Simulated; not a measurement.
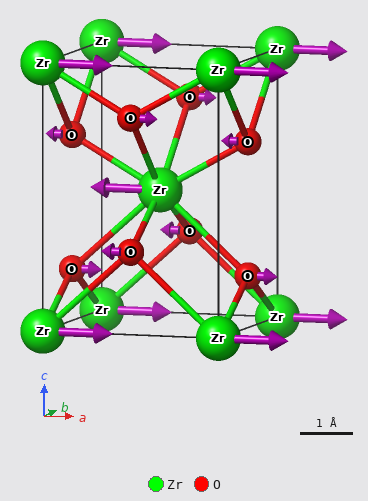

One vibrational mode of crystalline ZrO₂ at the zone centre. The purple arrows are the displacements of the atoms (eigenvector over the root of the mass), of arbitrary overall length and sign. Style: ball-and-stick. Shown: the cell of the calculation, slightly off an axis.

Method: DFT PBE, scalar-relativistic, plane waves, PAW. Set-up: plane-wave cutoff 420 eV; k-point mesh 6 × 6 × 4; occupations fixed; no spin polarisation.

Frequencies are those without the non-analytic (LO–TO) term.

Describe the mode and give its frequency.

Answer. This is the E_g mode (doubly degenerate; one member of the set is drawn) at 122 cm⁻¹, optical level 2 of 10, counted from below, Raman-active by symmetry. All motion is along a; atoms of one kind move against one another, with no net shift of any sublattice; the kinetic energy is shared as Zr 96 %, O 4 %.

Time and hardware: the PBE phonon run behind this took 3.6 min on one thread of Intel Xeon Platinum 8488C (Sapphire Rapids), with a peak memory of 1.1 GiB. The host was shared, and the program was a development build.
